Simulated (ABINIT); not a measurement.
**Optical-spectrum calculation of YbP (part 1 of 2)**

System: YbP (Fm-3m, 2 atoms in the cell).
Method: Kohn-Sham DFT of a periodic cell, LDA, HGH LDA semicore, spin-polarised (ABINIT 10.8.3).

The structure derives from an entry of the Crystallography Open Database.

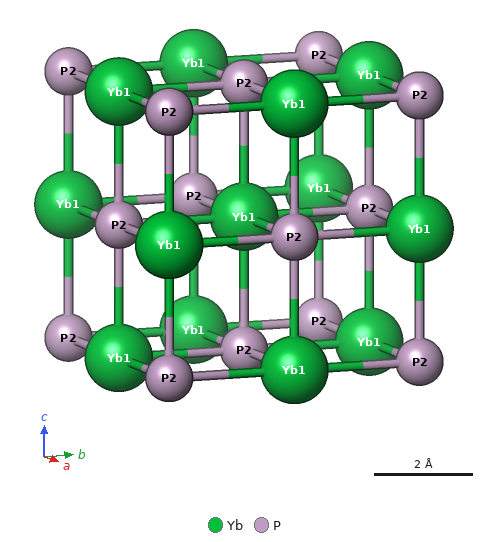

**Figure 1.** The input geometry (ball-and-stick view of the cell 4 times as large as that of the calculation, set on its symmetry axes, seen slightly off an axis; atoms are numbered from 1 in the order of the input). An atom can appear more than once, as a periodic image. Near neighbours in the periodic cell (some may lie outside the picture): Yb has 6 P at 2.78 Å; P has 6 Yb at 2.78 Å.

## Summary

- outcome: converged
- space group (tolerance 0.01 Å): Fm-3m (225)
- electrons treated: 29
- free energy: −6432.4361 eV
- Fermi energy: 5.976 eV
- net moment of the cell: 0.00 μB
- pressure: −1724.18 GPa
- largest force (length of the vector): under 0.001 eV/Å
- hardware: 1 thread of Arm Neoverse V1, 112 GiB of memory available, shared host
- wall time: 35 min
- peak memory: 5.3 GiB

## Remarks

The settings depart from the standard set-up of this series, which can bear on the numbers. Points of doubt noted for this run: absurd pressure; cutoff too low for stress; no intraband term.

## Input file
```
ndtset 3

pp_dirpath "./"
pseudos "Yb_sc.hgh, P.hgh"

acell 7.4181261303 7.4181261303 7.4181261303
rprim
     0.0000000000     0.7071067812     0.7071067812
     0.7071067812     0.0000000000     0.7071067812
     0.7071067812     0.7071067812     0.0000000000
ntypat 2
znucl 70 15
natom 2
typat 1 2
xred
            1/2            1/2            1/2
            0.0            0.0            0.0

ecut 70.0

ngkpt 6 6 6
nshiftk 4
shiftk
     0.5000000000     0.5000000000     0.5000000000
     0.5000000000     0.0000000000     0.0000000000
     0.0000000000     0.5000000000     0.0000000000
     0.0000000000     0.0000000000     0.5000000000
istwfk *1

ixc 7

occopt 3
tsmear 0.00183747

nsppol 2
spinat
     0.0000000000     0.0000000000     1.0000000000
     0.0000000000     0.0000000000     0.0000000000

nstep 80

iomode 3
prteig 0
prtebands 0

nband1 22
tolvrs1 1.0e-12
prtden1 1
prtwf1 0
kptopt1 1

iscf2 -3
getden2 1
nband2 24
nbdbuf2 4
tolwfr2 1.0e-12
nstep2 120
prtden2 0
kptopt2 1

optdriver3 8
wfk_task3 "wfk_optics_fullbz"
getwfk3 2
nband3 20
kptopt3 1
prtevk3 1
inclvkb3 2
```

## File optic.abi
```
&FILES
 ddkfile_1 = 'runo_DS3_1_EVK.nc',
 ddkfile_2 = 'runo_DS3_2_EVK.nc',
 ddkfile_3 = 'runo_DS3_3_EVK.nc',
 wfkfile = 'runo_DS3_WFK.nc'
/
&PARAMETERS
 broadening = 0.005512,
 domega = 0.002,
 maxomega = 0.8,
 scissor = 0.000000,
 tolerance = 0.002
/
&COMPUTATIONS
 num_lin_comp = 1,
 lin_comp = 11,
 num_nonlin_comp = 0
/
```

Launched with:
```bash
abinit run.abi > log 2>&1
optic optic.abi > optic.log 2>&1
```

## Output
```
.Version 10.8.3 of ABINIT
 DATASET    1 : space group Fm -3 m (#225); Bravais cF (face-center cubic)
================================================================================
 Values of the parameters that define the memory need for DATASET  1.
     intxc =       0    ionmov =       0      iscf =       7    lmnmax =       6
     lnmax =       6     mgfft =      60  mpssoang =       4    mqgrid =    3001
     natom =       2  nloc_mem =       1    nspden =       2   nspinor =       1
    nsppol =       2      nsym =      48    n1xccc =       0    ntypat =       2
    occopt =       3   xclevel =       1
       mpw =        8096          nfft =      216000          nkpt =          28
================================================================================
================================================================================

 DATASET    2 : space group Fm -3 m (#225); Bravais cF (face-center cubic)
================================================================================
 Values of the parameters that define the memory need for DATASET  2.
     intxc =       0    ionmov =       0      iscf =      -3    lmnmax =       6
     lnmax =       6     mgfft =      60  mpssoang =       4    mqgrid =    3001
     natom =       2  nloc_mem =       1    nspden =       2   nspinor =       1
    nsppol =       2      nsym =      48    n1xccc =       0    ntypat =       2
    occopt =       3   xclevel =       1
       mpw =        8096          nfft =      216000          nkpt =          28
================================================================================
================================================================================

 DATASET    3 : space group Fm -3 m (#225); Bravais cF (face-center cubic)
================================================================================
 Values of the parameters that define the memory need for DATASET  3.
     intxc =       0    ionmov =       0      iscf =       7    lmnmax =       6
     lnmax =       6     mgfft =      60  mpssoang =       4    mqgrid =    3001
     natom =       2  nloc_mem =       1    nspden =       2   nspinor =       1
    nsppol =       2      nsym =      48    n1xccc =       0    ntypat =       2
    occopt =       3   xclevel =       1
       mpw =        8096          nfft =      216000          nkpt =          28
================================================================================
================================================================================

--------------------------------------------------------------------------------
------------- Echo of variables that govern the present computation ------------
--------------------------------------------------------------------------------
 -outvars: echo values of preprocessed input variables --------
            acell      7.4181261303E+00  7.4181261303E+00  7.4181261303E+00 Bohr
              amu      1.73040000E+02  3.09737620E+01
             ecut      7.00000000E+01 Hartree
           getden1          0
           getden2          1
           getden3          0
           getwfk1          0
           getwfk2          0
           getwfk3          2
             iscf1          7
             iscf2         -3
             iscf3          7
              ixc           7
           jdtset        1    2    3
         kptrlatt        6   -6    6     -6    6    6     -6   -6    6
          kptrlen      6.29448875E+01
            natom           2
            nband1         22
            nband2         24
            nband3         20
           nbdbuf1          0
           nbdbuf2          4
           nbdbuf3          0
           ndtset           3
            ngfft          60      60      60
             nkpt          28
           nspden           2
           nsppol           2
            nstep1         80
            nstep2        120
            nstep3         80
             nsym          48
           ntypat           2
           occopt           3
        optdriver1          0
        optdriver2          0
        optdriver3          8
           prtden1          1
           prtden2          0
           prtden3          1
        prtebands           0
           prteig           0
           prtevk1          0
           prtevk2          0
           prtevk3          1
            prtwf1          0
            prtwf2          1
            prtwf3          1
            rprim      0.0000000000E+00  7.0710678120E-01  7.0710678120E-01
                       7.0710678120E-01  0.0000000000E+00  7.0710678120E-01
                       7.0710678120E-01  7.0710678120E-01  0.0000000000E+00
           shiftk      5.00000000E-01  5.00000000E-01  5.00000000E-01
          spgroup         225
           spinat      0.0000000000E+00  0.0000000000E+00  1.0000000000E+00
                       0.0000000000E+00  0.0000000000E+00  0.0000000000E+00
           tolvrs1     1.00000000E-12
           tolvrs2     0.00000000E+00
           tolvrs3     0.00000000E+00
           tolwfr1     0.00000000E+00
           tolwfr2     1.00000000E-12
           tolwfr3     0.00000000E+00
           tsmear      1.83747000E-03 Hartree
            typat      1  2
         wfk_task1          0
         wfk_task2          0
         wfk_task3          7
           xangst      2.7757499982E+00  2.7757499982E+00  2.7757499982E+00
                       0.0000000000E+00  0.0000000000E+00  0.0000000000E+00
            xcart      5.2454072905E+00  5.2454072905E+00  5.2454072905E+00
                       0.0000000000E+00  0.0000000000E+00  0.0000000000E+00
             xred      5.0000000000E-01  5.0000000000E-01  5.0000000000E-01
                       0.0000000000E+00  0.0000000000E+00  0.0000000000E+00
            znucl       70.00000   15.00000

================================================================================

 chkinp: Checking input parameters for consistency, jdtset=   1.

 chkinp: Checking input parameters for consistency, jdtset=   2.

 chkinp: Checking input parameters for consistency, jdtset=   3.

================================================================================
== DATASET  1 ==================================================================

--- !DatasetInfo
iteration_state: {dtset: 1, }
dimensions: {natom: 2, nkpt: 28, mband: 22, nsppol: 2, nspinor: 1, nspden: 2, mpw: 8096, }
cutoff_energies: {ecut:  70.0, pawecutdg:  -1.0, }
electrons: {nelect:   2.90000000E+01, charge:   0.00000000E+00, occopt:   3.00000000E+00, tsmear:   1.83747000E-03, }
meta: {optdriver: 0, ionmov: 0, optcell: 0, iscf: 7, paral_kgb: 0, }
...

 Exchange-correlation functional for the present dataset will be:
  LDA: Perdew-Wang 92 LSD fit to Ceperley-Alder data - ixc=7
  J.P.Perdew and Y.Wang, PRB 45, 13244 (1992)

 Real(R)+Recip(G) space primitive vectors, cartesian coordinates (Bohr,Bohr^-1):
 R(1)=  0.0000000  5.2454073  5.2454073  G(1)= -0.0953215  0.0953215  0.0953215
 R(2)=  5.2454073  0.0000000  5.2454073  G(2)=  0.0953215 -0.0953215  0.0953215
 R(3)=  5.2454073  5.2454073  0.0000000  G(3)=  0.0953215  0.0953215 -0.0953215
 Unit cell volume ucvol=  2.8864739E+02 bohr^3
 Angles (23,13,12)=  6.00000000E+01  6.00000000E+01  6.00000000E+01 degrees

 getcut: wavevector=  0.0000  0.0000  0.0000  ngfft=  60  60  60
         ecut(hartree)=     70.000   => boxcut(ratio)=   2.14755

--- Pseudopotential description ------------------------------------------------
- pspini: atom type   1  psp file is ./Yb_sc.hgh
  70.00000  24.00000     10605                znucl, zion, pspdat
    3    1    3    0      2001   0.00000      pspcod,pspxc,lmax,lloc,mmax,r2well

 pspatm : COMMENT -
  the projectors are not normalized,
  so that the KB energies are not consistent with
  definition in PRB44, 8503 (1991).
  However, this does not influence the results obtained hereafter.

- pspini: atom type   2  psp file is ./P.hgh
  15.00000   5.00000     10605                znucl, zion, pspdat
    3    1    1    0      2001   0.00000      pspcod,pspxc,lmax,lloc,mmax,r2well

 pspatm : COMMENT -
  the projectors are not normalized,
  so that the KB energies are not consistent with
  definition in PRB44, 8503 (1991).
  However, this does not influence the results obtained hereafter.

   1.70721762E+03                                ecore*ucvol(ha*bohr**3)
--------------------------------------------------------------------------------

================================================================================

--- !BeginCycle
iteration_state: {dtset: 1, }
solver: {iscf: 7, nstep: 80, nline: 4, wfoptalg: 0, }
tolerances: {tolvrs: 1.00E-12, }
...

     iter   Etot(hartree)      deltaE(h)  residm     vres2   difmagsph maxmagsph
 ETOT  1  -183.64751560275    -1.836E+02 2.014E+01 1.864E+06 5.826E-02 5.826E-02
 ETOT  2  -150.22671571488     3.342E+01 4.470E-01 2.516E+06 3.184E-02 2.642E-02
 ETOT  3  -214.27937562449    -6.405E+01 3.584E+00 5.809E+04 7.398E-02 1.004E-01
 ETOT  4  -225.73299727470    -1.145E+01 5.454E+00 3.142E+05 6.824E-02 3.781E-02
 ETOT  5  -235.46571385099    -9.733E+00 4.371E-01 1.270E+04 8.090E-02 1.131E-01
 ETOT  6  -235.26998574411     1.957E-01 8.674E-02 2.048E+04 4.016E-01 5.147E-01
 ETOT  7  -235.03807888507     2.319E-01 4.823E-01 3.430E+04 4.941E-01 2.053E-02
 ETOT  8  -235.50799028254    -4.699E-01 9.358E-02 2.330E+04 1.216E-02 1.419E-02
 ETOT  9  -236.23714936432    -7.292E-01 5.341E-02 4.075E+03 2.050E-01 2.192E-01
 ETOT 10  -235.73097584673     5.062E-01 5.704E-02 1.266E+04 1.110E+00 1.329E+00
 ETOT 11  -235.78833148252    -5.736E-02 2.782E-03 1.162E+04 1.914E-01 1.520E+00
 ETOT 12  -235.55078318937     2.375E-01 3.052E-03 1.660E+04 3.069E-01 1.213E+00
 ETOT 13  -236.03773230811    -4.869E-01 6.794E-03 7.633E+03 1.192E+00 2.110E-02
 ETOT 14  -236.34166810778    -3.039E-01 2.131E-03 9.108E+02 9.239E-02 7.129E-02
 ETOT 15  -236.32057689618     2.109E-02 1.513E-03 1.351E+03 3.792E-02 1.092E-01
 ETOT 16  -236.37084973569    -5.027E-02 2.235E-04 3.300E+02 1.880E-01 2.972E-01
 ETOT 17  -236.38796389698    -1.711E-02 3.396E-04 2.814E+01 1.070E-01 4.041E-01
 ETOT 18  -236.38734365689     6.202E-04 6.426E-05 2.735E+01 7.615E-02 3.280E-01
 ETOT 19  -236.38515120235     2.192E-03 9.459E-05 4.880E+01 1.560E-01 1.720E-01
 ETOT 20  -236.38262621394     2.525E-03 1.091E-04 2.292E+02 6.654E-01 4.935E-01
 ETOT 21  -236.39014498644    -7.519E-03 4.462E-04 6.154E+01 1.863E-01 6.798E-01
 ETOT 22  -236.39076214647    -6.172E-04 1.641E-04 2.021E+01 1.285E+00 6.051E-01
 ETOT 23  -236.38491129595     5.851E-03 1.761E-04 7.844E+01 4.283E-01 1.768E-01
 ETOT 24  -236.38729405525    -2.383E-03 3.066E-05 9.973E+00 1.276E-01 4.920E-02
 ETOT 25  -236.38766494970    -3.709E-04 9.914E-05 3.581E-02 6.805E-02 1.885E-02
 ETOT 26  -236.38766317746     1.772E-06 2.165E-05 5.014E-02 1.585E-02 2.999E-03
 ETOT 27  -236.38766687323    -3.696E-06 5.841E-05 3.345E-03 1.484E-02 1.184E-02
 ETOT 28  -236.38766527998     1.593E-06 1.313E-05 5.428E-04 9.858E-03 1.979E-03
 ETOT 29  -236.38766529438    -1.440E-08 4.408E-05 7.981E-06 3.176E-03 1.198E-03
 ETOT 30  -236.38766528052     1.386E-08 8.041E-06 2.766E-06 1.331E-03 1.330E-04
 ETOT 31  -236.38766528049     3.303E-11 3.836E-05 1.494E-08 1.419E-04 8.920E-06
 ETOT 32  -236.38766528051    -1.990E-11 6.713E-06 1.611E-08 2.415E-06 1.071E-05
 ETOT 33  -236.38766528051    -2.444E-12 3.316E-05 2.224E-09 1.059E-05 2.695E-07
 ETOT 34  -236.38766528052    -8.640E-12 5.854E-06 3.072E-10 8.237E-07 9.369E-07
 ETOT 35  -236.38766528054    -1.910E-11 2.842E-05 8.826E-12 1.005E-06 6.840E-08
 ETOT 36  -236.38766528055    -1.603E-11 5.084E-06 1.246E-11 3.456E-07 2.772E-07
 ETOT 37  -236.38766528054     1.504E-11 2.415E-05 6.338E-14 2.304E-07 4.682E-08

 At SCF step   37       vres2   =  6.34E-14 < tolvrs=  1.00E-12 =>converged.

 Cartesian components of stress tensor (hartree/bohr^3)
  sigma(1 1)=  5.86037786E-02  sigma(3 2)=  0.00000000E+00
  sigma(2 2)=  5.86037786E-02  sigma(3 1)=  0.00000000E+00
  sigma(3 3)=  5.86037786E-02  sigma(2 1)=  0.00000000E+00
```
